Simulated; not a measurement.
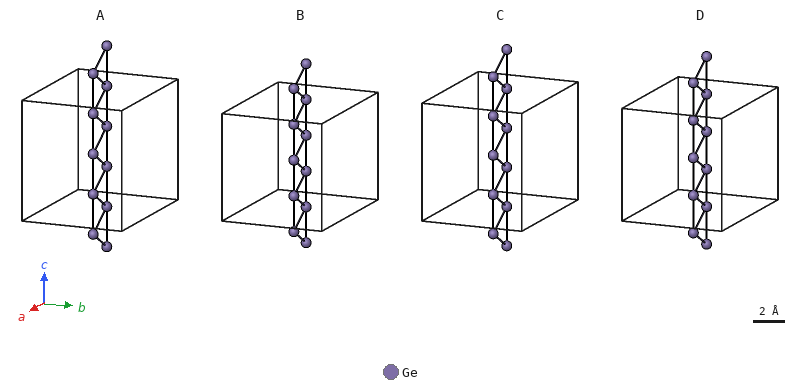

4 geometries from one relaxation of a wire of composition Ge, in shuffled order. The picture is a ball-and-stick view of the 3 repeat of the cell, with the vacuum cut short, seen slightly off an axis.

Case: strip chain of atoms.

These are results of DFT PBE, scalar-relativistic, plane waves, PAW, not measurements. Settings: plane-wave cutoff 420 eV; k-point mesh 1 × 1 × 27; occupations gaussian; smearing width 0.05 eV; collinear spin; cell relaxed at fixed a, b, alpha, beta, gamma; force threshold 0.01 eV/Å; at most 45 steps.

Question: Order the frames from highest to lowest energy.

Answer: B, D, C, A. They are steps 0, 1, 2, 8, at +0.888 eV per cell of the calculation, +0.214 eV per cell of the calculation, +23.7 meV per cell of the calculation relative to the last. The largest moves relative to the structure's centre, 0.11 Å, are those of Ge atoms. Along the periodic axis the drawn cell goes c 7.140 → 8.016 Å (+12.3 %). Some distances before and after: Ge–Ge 2.380 → 2.672 Å, Ge–Ge 2.345 → 2.605 Å. After 6 accepted moves (8 points after the start) the energy has fallen by 0.888 eV per cell of the calculation. Largest force component: 3.4 eV/Å at the start, under 0.0001 eV/Å at the end. The SCF was repeated twice at an unchanged geometry on a basis and grid sized afresh for the cell, which shifted the energy by 4.6 meV per cell of the calculation at most. The program noted that the starting moments weren't kept. The run took 63 s on 2 threads of Arm Neoverse V2 (shared host), peak memory 0.55 GiB.

Limits of the set-up: the k-point mesh may be coarse for a cell with partly filled bands.
